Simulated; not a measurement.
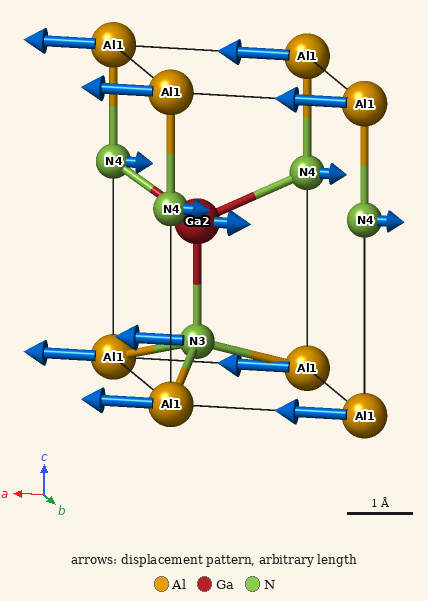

The lowest optical mode of solid AlGaN2 relaxed at 7 GPa, space group P3m1 (No. 156), at the zone centre. The blue arrows are the displacements of the atoms (eigenvector over the root of the mass), of arbitrary overall length and sign. A ball-and-stick model of the cell of the calculation, seen from a free direction.

Method: DFT LDA, scalar-relativistic, plane waves, PAW. Settings: plane-wave cutoff 420 eV; k-point mesh 12 × 12 × 6; occupations fixed; target pressure 7 GPa; no spin polarisation.

Frequencies are those without the non-analytic (LO–TO) term.

Q: Is the structure stable against all modes at this point?

A: Yes: this softest mode has a real frequency, and so have all others here. That speaks for this wave vector alone: the rest of the zone isn't judged here. This is the E mode (doubly degenerate; one member of the set is drawn) at 183 cm⁻¹, the lowest optical level, infrared- and Raman-active by symmetry. The Al and N (1c) sublattices move against the Ga and N (1a) sublattices, along a; it mainly bends the Al–N, Ga–N bonds; the kinetic energy is shared as Al 46 %, Ga 30 %, N 24 %. Its infrared intensity is 0.021 (D/Å)²/amu for the set.

The LDA phonon run behind this took 2.7 min (wall time) on one thread of Intel Xeon 6975P-C (Granite Rapids), with a peak memory of 1.4 GiB. Command: `dft run input.yaml --threads 1 --pin off --max-ram 3072MiB --backend cpu --events-out ev --progress --plain --runs-dir out`. The host was shared, and the program was a development build.
